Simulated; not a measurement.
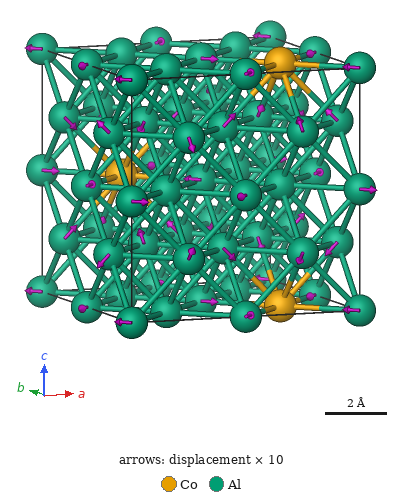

This is a relaxation of a defect cell of composition Al15Co. The starting structure is drawn; purple arrows show the displacements, magnified 10 times.

Style: ball-and-stick. Shown: the conventional cell (2 times the calculation's cell), slightly off an axis. Lengths and directions refer to the drawn axes.

Case: Co on a Al site (a), charge +0, atoms relaxed at the host's cell.

Method: DFT PBE, scalar-relativistic, plane waves, PAW. Set-up: plane-wave cutoff 420 eV; k-point mesh 7 × 7 × 7; occupations gaussian; smearing width 0.1 eV; collinear spin; atoms relaxed in a fixed cell; force threshold 0.025 eV/Å; at most 45 steps.

Question: Describe the change and its energy.

Answer: Over 2 geometry steps the energy falls by 0.183 eV per cell of the calculation. Largest force component: 0.33 eV/Å at the start, 0.00061 eV/Å at the end. The largest moves, 0.065 Å, are those of Al atoms. Co stays in place. The lattice vectors keep their values. Some distances before and after: Al–Al 2.858 → 2.924 Å, Al–Co 2.858 → 2.793 Å, Al–Al 2.858 → 2.793 Å. The program noted that the starting moments weren't kept.

Limits of the set-up: the periodic images lie only 7.0 Å apart, so the values are limited by the cell's size.

Timing: the PBE relaxation behind this (16 atoms in its input) took 25 s (wall time) on 4 threads of Intel Xeon 6975P-C (Granite Rapids), with a peak memory of 1 GiB. Command: `dft run input.yaml --threads 4 --pin off --max-ram 8192MiB --backend cpu --events-out ev --progress --plain --runs-dir out`. The machine was shared, so the time is rough. The program was a development build.
